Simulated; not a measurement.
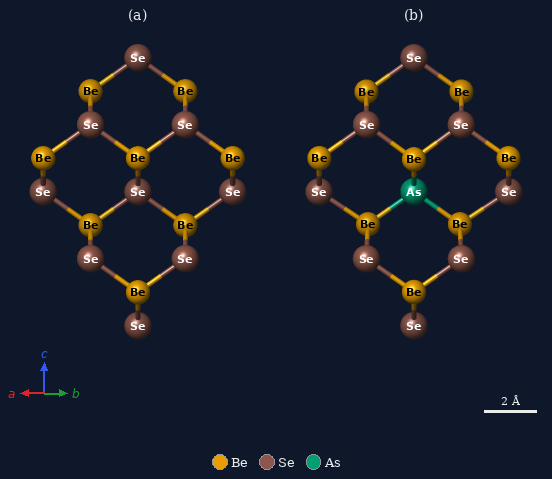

Left: perfect BeSe. Right: the same region with one point defect, after relaxing the atoms in a supercell of 54 sites. The picture is a ball-and-stick view of the atoms within 5.4 Å of one point, in a slice 4.2 Å thick across the line of sight, seen along [110].

Theory: DFT, PBE, plane-wave PAW, default files, scalar-relativistic. Settings: plane-wave cutoff 420 eV; k-point mesh 2 × 2 × 2; occupations fermi dirac; smearing width 0.01 eV; no spin polarisation. A uniform background neutralises the charged cell. The axes drawn are those of the host's conventional cell.

**Which defect is it?**

A selenium atom is replaced by arsenic.

The charge state of the cell is −1.

**What does the relaxation do around it?**

In the host the Se atom has 4 Be at 2.24 Å; the As atom ends with 4 Be at 2.17 Å. Of the host's atoms, a beryllium atom moves furthest from its site, by 0.07 Å. Relaxing the atoms from the host's sites lowers the energy by 0.13 eV.

Limits of the set-up: the cell is charged, on a uniform background, and energies carry no finite-size correction.

Time and hardware: the run behind this (54 atoms in its input) took 4.3 min of wall time on one thread of AMD EPYC 7R43 (Zen 3). Command: `dft run input.yaml --threads 1 --pin off --max-ram 3072MiB --backend cpu --events-out ev --progress --plain --runs-dir out`. The machine was shared, and the program was a development build.
